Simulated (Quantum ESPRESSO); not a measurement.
Run report: TiNi, projected density-of-states run (part 1 of 3)

The run: projected density-of-states run of TiNi (2 atoms in the cell). Method and program: Kohn-Sham DFT of a periodic cell, PBEsol, DFT+U, GBRV 1.5 PBEsol, spin-polarised (Quantum ESPRESSO 7.5).

The structure derives from a Materials Project entry.

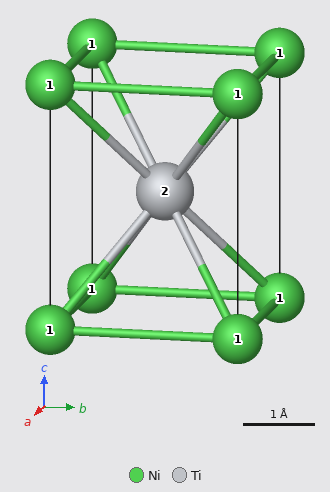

**Figure 1.** The structure as given in the input (ball-and-stick view of the cell of the calculation, seen slightly off an axis; atoms are numbered from 1 in the order of the input). Near neighbours in the crystal (not all of them lie inside the picture): Ni has 4 Ni at 2.74 Å and 8 Ti at 2.64 Å; Ti has 8 Ni at 2.64 Å and 4 Ti at 2.74 Å.

**Results in brief**

```tsv
quantity	value
outcome	converged
space group (tolerance 0.01 Å)	P4/mmm (123)
electrons treated	30
free energy	−6286.6558 eV
Fermi energy of the self-consistent step	15.925 eV
gap on the k-point mesh	none (metallic)
net moment of the cell	0.00 μB
integrated absolute moment	0.00 μB
pressure	−3.34 GPa
largest force (length of the vector)	under 0.001 eV/Å
hardware	2 threads of Intel Xeon @ 2.50GHz (Skylake/Cascade Lake), 189 GiB of memory available, shared host
wall time	91 s (CPU time 2.8 min)
peak memory	0.2 GiB
```

**Notes**

Notes on the run: negative rho. Points of doubt noted for this run: coarse mesh. The k-point mesh is coarse for a cell of this size, so the results may not be converged.

**Input file**
```
&CONTROL
  calculation = 'scf'
  prefix = 'pwscf'
  outdir = './tmp'
  pseudo_dir = './pseudo'
  tprnfor = .true.
  tstress = .true.
  disk_io = 'low'
/
&SYSTEM
  ibrav = 0
  celldm(1) = 8
  nat = 2
  ntyp = 2
  ecutwfc = 45
  ecutrho = 360
  nbnd = 25
  occupations = 'smearing'
  smearing = 'fd'
  degauss = 0.00367493
  nspin = 2
  starting_magnetization(1) = 0.0556
  starting_magnetization(2) = -0.0833
/
&ELECTRONS
  conv_thr = 4d-10
  electron_maxstep = 120
  mixing_beta = 0.3
/
ATOMIC_SPECIES
Ni    58.6934 ni_pbesol_v1.4.uspp.F.UPF
Ti    47.8670 ti_pbesol_v1.4.uspp.F.UPF
CELL_PARAMETERS alat
  0.6462398001162   0.0000000000000   0.0000000000000
  0.0000000000000   0.6462398001162   0.0000000000000
  0.0000000000000   0.0000000000000   0.8459855049995
ATOMIC_POSITIONS crystal
Ni     0.0000000000    0.0000000000    0.0000000000
Ti     0.5000000000    0.5000000000    0.5000000000
K_POINTS automatic
4 4 4 0 0 0
HUBBARD {ortho-atomic}
U Ni-3d 2.0
U Ti-3d 2.0
```

**File pp_density.in**
```
&INPUTPP
  prefix = 'pwscf'
  outdir = './tmp'
  filplot = 'density.dat'
  plot_num = 0
/
&PLOT
  nfile = 1
  filepp(1) = 'density.dat'
  iflag = 3
  output_format = 6
  fileout = 'density.cube'
/
```

**File pp_potential.in**
```
&INPUTPP
  prefix = 'pwscf'
  outdir = './tmp'
  filplot = 'potential.dat'
  plot_num = 11
/
&PLOT
  nfile = 1
  filepp(1) = 'potential.dat'
  iflag = 3
  output_format = 6
  fileout = 'potential.cube'
/
```

**File pp_spin.in**
```
&INPUTPP
  prefix = 'pwscf'
  outdir = './tmp'
  filplot = 'spin.dat'
  plot_num = 6
/
&PLOT
  nfile = 1
  filepp(1) = 'spin.dat'
  iflag = 3
  output_format = 6
  fileout = 'spin.cube'
/
```

**File nscf.in**
```
&CONTROL
  calculation = 'nscf'
  prefix = 'pwscf'
  outdir = './tmp'
  pseudo_dir = './pseudo'
  disk_io = 'low'
/
&SYSTEM
  ibrav = 0
  celldm(1) = 8
  nat = 2
  ntyp = 2
  ecutwfc = 45
  ecutrho = 360
  nbnd = 25
  occupations = 'tetrahedra_opt'
  nspin = 2
  starting_magnetization(1) = 0.0556
  starting_magnetization(2) = -0.0833
/
&ELECTRONS
  conv_thr = 1d-08
  electron_maxstep = 120
  mixing_beta = 0.3
  startingwfc = 'random'
/
ATOMIC_SPECIES
Ni    58.6934 ni_pbesol_v1.4.uspp.F.UPF
Ti    47.8670 ti_pbesol_v1.4.uspp.F.UPF
CELL_PARAMETERS alat
  0.6462398001162   0.0000000000000   0.0000000000000
  0.0000000000000   0.6462398001162   0.0000000000000
  0.0000000000000   0.0000000000000   0.8459855049995
ATOMIC_POSITIONS crystal
Ni     0.0000000000    0.0000000000    0.0000000000
Ti     0.5000000000    0.5000000000    0.5000000000
K_POINTS automatic
6 6 6 0 0 0
HUBBARD {ortho-atomic}
U Ni-3d 2.0
U Ti-3d 2.0
```

**File projwfc.in**
```
&PROJWFC
  prefix = 'pwscf'
  outdir = './tmp'
  filpdos = 'p'
  Emin = 1
  Emax = 26
  DeltaE = 0.05
/
```

Launched with:
```bash
OMP_NUM_THREADS=1 mpirun -n 2 pw.x -nk 2 -in pw.in > pw.out
OMP_NUM_THREADS=1 mpirun -n 1 pp.x -in pp_density.in > pp_density.out
OMP_NUM_THREADS=1 mpirun -n 1 pp.x -in pp_potential.in > pp_potential.out
OMP_NUM_THREADS=1 mpirun -n 1 pp.x -in pp_spin.in > pp_spin.out
OMP_NUM_THREADS=1 mpirun -n 2 pw.x -nk 2 -in nscf.in > nscf.out
OMP_NUM_THREADS=1 mpirun -n 1 projwfc.x -in projwfc.in > projwfc.out
```

**Log**
```
This program is part of the open-source Quantum ESPRESSO suite
     for quantum simulation of materials; please cite
         "P. Giannozzi et al., J. Phys.:Condens. Matter 21 395502 (2009);
         "P. Giannozzi et al., J. Phys.:Condens. Matter 29 465901 (2017);
         "P. Giannozzi et al., J. Chem. Phys. 152 154105 (2020);
          URL
     in publications or presentations arising from this work. More details at

     Message from routine setup:
     using ibrav=0 with symmetry is DISCOURAGED, use correct ibrav instead

     K-points division:     npool     =       2
     Subspace diagonalization in iterative solution of the eigenvalue problem:
     a serial algorithm will be used

     G-vector sticks info
     --------------------
     sticks:   dense  smooth     PW     G-vecs:    dense   smooth      PW
     Sum         761     377    121                20929     7341    1393

     Using Slab Decomposition

     bravais-lattice index     =            0
     lattice parameter (alat)  =       8.0000  a.u.
     unit-cell volume          =     180.8924 (a.u.)^3
     number of atoms/cell      =            2
     number of atomic types    =            2
     number of electrons       =        30.00
     number of Kohn-Sham states=           25
     kinetic-energy cutoff     =      45.0000  Ry
     charge density cutoff     =     360.0000  Ry
     scf convergence threshold =      4.0E-10
     mixing beta               =       0.3000
     number of iterations used =            8  plain     mixing
     Exchange-correlation= SLA  PW   PSX  PSC
                           (   1   4  10   8   0   0   0)
     Hubbard projectors: ortho-atomic
     Hubbard parameters of DFT+U (Dudarev formulation) in eV:
     U(Ni-3d) =  2.0000
     U(Ti-3d) =  2.0000

     Internal variables: lda_plus_u =T, lda_plus_u_kind = 0

     Internal variables: orbital_resolved =F, hub_pot_fix =F, apply_U = F

     celldm(1)=   8.000000  celldm(2)=   0.000000  celldm(3)=   0.000000
     celldm(4)=   0.000000  celldm(5)=   0.000000  celldm(6)=   0.000000

     crystal axes: (cart. coord. in units of alat)
               a(1) = (   0.646240   0.000000   0.000000 )
               a(2) = (   0.000000   0.646240   0.000000 )
               a(3) = (   0.000000   0.000000   0.845986 )

     reciprocal axes: (cart. coord. in units 2 pi/alat)
               b(1) = (  1.547413  0.000000  0.000000 )
               b(2) = (  0.000000  1.547413  0.000000 )
               b(3) = (  0.000000  0.000000  1.182053 )

     PseudoPot. # 1 for Ni read from file:
     ni_pbesol_v1.4.uspp.F.UPF
     Pseudo is Ultrasoft + core correction, Zval = 18.0
     Generated by new atomic code, or converted to UPF format
     Using radial grid of  865 points,  6 beta functions with:
                l(1) =   0
                l(2) =   0
                l(3) =   1
                l(4) =   1
                l(5) =   2
                l(6) =   2
     Q(r) pseudized with 10 coefficients,  rinner =    0.980   0.980   0.980
                                                       0.980   0.980

     PseudoPot. # 2 for Ti read from file:
     ti_pbesol_v1.4.uspp.F.UPF
     Pseudo is Ultrasoft + core correction, Zval = 12.0
     Generated by new atomic code, or converted to UPF format
     Using radial grid of  851 points,  6 beta functions with:
                l(1) =   0
                l(2) =   0
                l(3) =   1
                l(4) =   1
                l(5) =   2
                l(6) =   2
     Q(r) pseudized with  6 coefficients,  rinner =    1.000   1.000   1.000
                                                       1.000   1.000

     atomic species   valence    mass     pseudopotential
     Ni               18.00    58.69340     Ni( 1.00)
     Ti               12.00    47.86700     Ti( 1.00)

     Starting magnetic structure
     atomic species   magnetization
     Ni              0.056
     Ti             -0.083

     16 Sym. Ops., with inversion, found

   Cartesian axes

     site n.     atom                  positions (alat units)
         1        Ni     tau(   1) = (   0.0000000   0.0000000   0.0000000  )
         2        Ti     tau(   2) = (   0.3231199   0.3231199   0.4229928  )

     number of k points=    18  Fermi-Dirac smearing, width (Ry)=  0.0037
                       cart. coord. in units 2pi/alat
        k(    1) = (   0.0000000   0.0000000   0.0000000), wk =   0.0156250
        k(    2) = (   0.0000000   0.0000000   0.2955133), wk =   0.0312500
        k(    3) = (   0.0000000   0.0000000  -0.5910267), wk =   0.0156250
        k(    4) = (   0.0000000   0.3868533   0.0000000), wk =   0.0625000
        k(    5) = (   0.0000000   0.3868533   0.2955133), wk =   0.1250000
        k(    6) = (   0.0000000   0.3868533  -0.5910267), wk =   0.0625000
        k(    7) = (   0.0000000  -0.7737066   0.0000000), wk =   0.0312500
        k(    8) = (   0.0000000  -0.7737066   0.2955133), wk =   0.0625000
        k(    9) = (   0.0000000  -0.7737066  -0.5910267), wk =   0.0312500
        k(   10) = (   0.3868533   0.3868533   0.0000000), wk =   0.0625000
        k(   11) = (   0.3868533   0.3868533   0.2955133), wk =   0.1250000
        k(   12) = (   0.3868533   0.3868533  -0.5910267), wk =   0.0625000
        k(   13) = (   0.3868533  -0.7737066   0.0000000), wk =   0.0625000
        k(   14) = (   0.3868533  -0.7737066   0.2955133), wk =   0.1250000
        k(   15) = (   0.3868533  -0.7737066  -0.5910267), wk =   0.0625000
        k(   16) = (  -0.7737066  -0.7737066   0.0000000), wk =   0.0156250
        k(   17) = (  -0.7737066  -0.7737066   0.2955133), wk =   0.0312500
        k(   18) = (  -0.7737066  -0.7737066  -0.5910267), wk =   0.0156250

     Dense  grid:    20929 G-vectors     FFT dimensions: (  32,  32,  45)

     Smooth grid:     7341 G-vectors     FFT dimensions: (  24,  24,  30)

     Check: negative core charge=   -0.000014
     Generating pointlists ...
     new r_m :   0.2569 (alat units)  2.0549 (a.u.) for type    1
     new r_m :   0.2569 (alat units)  2.0549 (a.u.) for type    2

     Initial potential from superposition of free atoms

     starting charge      27.0000, renormalised to      30.0000

     negative rho (up, down):  6.099E-04 7.208E-04

     STARTING HUBBARD OCCUPATIONS:

     =================== HUBBARD OCCUPATIONS ===================
     ------------------------ ATOM    1 ------------------------
     Tr[ns(  1)] (up, down, total) =   5.00000  3.00000  8.00000
     Atomic magnetic moment for atom   1 =   2.00000
     SPIN  1
     eigenvalues:
       1.000  1.000  1.000  1.000  1.000
     eigenvectors (columns):
       1.000  0.000  0.000  0.000  0.000
       0.000  1.000  0.000  0.000  0.000
       0.000  0.000  1.000  0.000  0.000
       0.000  0.000  0.000  1.000  0.000
       0.000  0.000  0.000  0.000  1.000
     occupation matrix ns (before diag.):
       1.000  0.000  0.000  0.000  0.000
       0.000  1.000  0.000  0.000  0.000
       0.000  0.000  1.000  0.000  0.000
       0.000  0.000  0.000  1.000  0.000
       0.000  0.000  0.000  0.000  1.000
     SPIN  2
     eigenvalues:
       0.600  0.600  0.600  0.600  0.600
     eigenvectors (columns):
       1.000  0.000  0.000  0.000  0.000
       0.000  1.000  0.000  0.000  0.000
       0.000  0.000  1.000  0.000  0.000
       0.000  0.000  0.000  1.000  0.000
       0.000  0.000  0.000  0.000  1.000
     occupation matrix ns (before diag.):
       0.600  0.000  0.000  0.000  0.000
       0.000  0.600  0.000  0.000  0.000
       0.000  0.000  0.600  0.000  0.000
       0.000  0.000  0.000  0.600  0.000
       0.000  0.000  0.000  0.000  0.600
     ------------------------ ATOM    2 ------------------------
     Tr[ns(  2)] (up, down, total) =   0.00000  1.00000  1.00000
     Atomic magnetic moment for atom   2 =  -1.00000
     SPIN  1
     eigenvalues:
       0.000  0.000  0.000  0.000  0.000
     eigenvectors (columns):
       1.000  0.000  0.000  0.000  0.000
       0.000  1.000  0.000  0.000  0.000
       0.000  0.000  1.000  0.000  0.000
       0.000  0.000  0.000  1.000  0.000
       0.000  0.000  0.000  0.000  1.000
     occupation matrix ns (before diag.):
       0.000  0.000  0.000  0.000  0.000
       0.000  0.000  0.000  0.000  0.000
       0.000  0.000  0.000  0.000  0.000
       0.000  0.000  0.000  0.000  0.000
       0.000  0.000  0.000  0.000  0.000
     SPIN  2
     eigenvalues:
       0.200  0.200  0.200  0.200  0.200
     eigenvectors (columns):
       1.000  0.000  0.000  0.000  0.000
       0.000  1.000  0.000  0.000  0.000
       0.000  0.000  1.000  0.000  0.000
       0.000  0.000  0.000  1.000  0.000
       0.000  0.000  0.000  0.000  1.000
     occupation matrix ns (before diag.):
       0.200  0.000  0.000  0.000  0.000
       0.000  0.200  0.000  0.000  0.000
       0.000  0.000  0.200  0.000  0.000
       0.000  0.000  0.000  0.200  0.000
       0.000  0.000  0.000  0.000  0.200

     Number of occupied Hubbard levels =    9.0000

     Atomic wfc used for Hubbard projectors are orthogonalized

     Starting wfcs are   23 randomized atomic wfcs +    2 random wfcs

     Self-consistent Calculation

     iteration #  1     ecut=    45.00 Ry     beta= 0.30
     Davidson diagonalization with overlap
     ethr =  1.00E-02,  avg # of iterations =  5.5

     =================== HUBBARD OCCUPATIONS ===================
     ------------------------ ATOM    1 ------------------------
     Tr[ns(  1)] (up, down, total) =   0.43152  0.33251  0.76402
     Atomic magnetic moment for atom   1 =   0.09901
     SPIN  1
     eigenvalues:
       0.061  0.065  0.085  0.110  0.110
     eigenvectors (columns):
       1.000 -0.000  0.000 -0.000 -0.000
       0.000  0.000 -0.000  0.748  0.664
      -0.000  0.000 -0.000  0.664 -0.748
      -0.000 -1.000 -0.000  0.000  0.000
      -0.000 -0.000  1.000  0.000 -0.000
     occupation matrix ns (before diag.):
       0.061 -0.000  0.000  0.000  0.000
      -0.000  0.110 -0.000  0.000  0.000
       0.000 -0.000  0.110  0.000  0.000
       0.000  0.000  0.000  0.065 -0.000
       0.000  0.000  0.000 -0.000  0.085
     SPIN  2
     eigenvalues:
       0.047  0.051  0.069  0.083  0.083
     eigenvectors (columns):
       1.000 -0.000  0.000 -0.000 -0.000
       0.000  0.000 -0.000  0.688  0.726
       0.000  0.000 -0.000  0.726 -0.688
      -0.000 -1.000 -0.000  0.000  0.000
      -0.000 -0.000  1.000  0.000 -0.000
     occupation matrix ns (before diag.):
       0.047 -0.000  0.000  0.000  0.000
      -0.000  0.083 -0.000  0.000  0.000
       0.000 -0.000  0.083  0.000  0.000
       0.000  0.000  0.000  0.051 -0.000
       0.000  0.000  0.000 -0.000  0.069
     ------------------------ ATOM    2 ------------------------
     Tr[ns(  2)] (up, down, total) =   3.43279  3.80345  7.23623
     Atomic magnetic moment for atom   2 =  -0.37066
     SPIN  1
     eigenvalues:
       0.528  0.707  0.707  0.713  0.779
     eigenvectors (columns):
      -0.000 -0.000  0.000 -1.000  0.000
      -0.000 -0.739  0.674  0.000  0.000
      -0.000 -0.674 -0.739  0.000  0.000
       1.000 -0.000  0.000 -0.000 -0.000
       0.000  0.000  0.000  0.000  1.000
     occupation matrix ns (before diag.):
       0.713 -0.000 -0.000  0.000  0.000
      -0.000  0.707 -0.000  0.000  0.000
      -0.000 -0.000  0.707  0.000  0.000
       0.000  0.000  0.000  0.528 -0.000
       0.000  0.000  0.000 -0.000  0.779
     SPIN  2
     eigenvalues:
       0.661  0.760  0.760  0.807  0.815
     eigenvectors (columns):
      -0.000 -0.000  0.000 -1.000  0.000
      -0.000 -0.638  0.770  0.000  0.000
      -0.000 -0.770 -0.638  0.000  0.000
       1.000 -0.000  0.000 -0.000 -0.000
       0.000  0.000  0.000  0.000  1.000
     occupation matrix ns (before diag.):
       0.807 -0.000 -0.000  0.000  0.000
      -0.000  0.760 -0.000  0.000  0.000
      -0.000 -0.000  0.760  0.000  0.000
       0.000  0.000  0.000  0.661 -0.000
       0.000  0.000  0.000 -0.000  0.815

     Number of occupied Hubbard levels =    8.0003

     negative rho (up, down):  2.761E-04 2.510E-04

     total energy              =    -443.25744152 Ry
     estimated scf accuracy    <      64.35014019 Ry

     total magnetization       =    -0.19 Bohr mag/cell
     absolute magnetization    =     0.56 Bohr mag/cell

     iteration #  2     ecut=    45.00 Ry     beta= 0.30
     Davidson diagonalization with overlap
     ethr =  1.00E-02,  avg # of iterations =  3.2

     negative rho (up, down):  3.985E-04 3.795E-04

     total energy              =    -462.14992213 Ry
     estimated scf accuracy    <      24.78282154 Ry

     total magnetization       =     0.05 Bohr mag/cell
     absolute magnetization    =     0.10 Bohr mag/cell

     iteration #  3     ecut=    45.00 Ry     beta= 0.30
     Davidson diagonalization with overlap
     ethr =  1.00E-02,  avg # of iterations =  2.1

     negative rho (up, down):  5.390E-04 5.236E-04

     total energy              =    -461.27292460 Ry
     estimated scf accuracy    <       7.10045156 Ry

     total magnetization       =    -0.03 Bohr mag/cell
     absolute magnetization    =     0.12 Bohr mag/cell

     iteration #  4     ecut=    45.00 Ry     beta= 0.30
     Davidson diagonalization with overlap
     ethr =  1.00E-02,  avg # of iterations =  2.1

     negative rho (up, down):  6.045E-04 4.785E-04

     total energy              =    -461.36164710 Ry
     estimated scf accuracy    <       1.20131403 Ry

     total magnetization       =    -0.00 Bohr mag/cell
     absolute magnetization    =     0.70 Bohr mag/cell

     iteration #  5     ecut=    45.00 Ry     beta= 0.30
     Davidson diagonalization with overlap
     ethr =  4.00E-03,  avg # of iterations =  2.1

     negative rho (up, down):  5.947E-04 4.872E-04

     total energy              =    -461.97519119 Ry
     estimated scf accuracy    <       6.62643945 Ry

     total magnetization       =    -0.26 Bohr mag/cell
     absolute magnetization    =     0.30 Bohr mag/cell

     iteration #  6     ecut=    45.00 Ry     beta= 0.30
     Davidson diagonalization with overlap
     ethr =  4.00E-03,  avg # of iterations =  2.0

     negative rho (up, down):  5.955E-04 4.615E-04

     total energy              =    -462.00798023 Ry
     estimated scf accuracy    <       1.77421245 Ry

     total magnetization       =    -0.24 Bohr mag/cell
     absolute magnetization    =     0.34 Bohr mag/cell

     iteration #  7     ecut=    45.00 Ry     beta= 0.30
     Davidson diagonalization with overlap
     ethr =  4.00E-03,  avg # of iterations =  1.2

     negative rho (up, down):  5.370E-04 3.717E-04

     total energy              =    -462.05212339 Ry
     estimated scf accuracy    <       0.22113883 Ry

     total magnetization       =    -0.19 Bohr mag/cell
     absolute magnetization    =     0.44 Bohr mag/cell

     iteration #  8     ecut=    45.00 Ry     beta= 0.30
     Davidson diagonalization with overlap
     ethr =  7.37E-04,  avg # of iterations =  1.1

     negative rho (up, down):  5.648E-04 4.091E-04

     total energy              =    -462.04212746 Ry
     estimated scf accuracy    <       0.05132344 Ry

     total magnetization       =    -0.10 Bohr mag/cell
     absolute magnetization    =     0.40 Bohr mag/cell

     iteration #  9     ecut=    45.00 Ry     beta= 0.30
     Davidson diagonalization with overlap
     ethr =  1.71E-04,  avg # of iterations =  1.9

     negative rho (up, down):  5.626E-04 4.074E-04

     total energy              =    -462.09432722 Ry
     estimated scf accuracy    <       0.71834230 Ry

     total magnetization       =    -0.16 Bohr mag/cell
     absolute magnetization    =     0.55 Bohr mag/cell

     iteration # 10     ecut=    45.00 Ry     beta= 0.30
     Davidson diagonalization with overlap
     ethr =  1.71E-04,  avg # of iterations =  1.0

     negative rho (up, down):  5.604E-04 4.046E-04
```
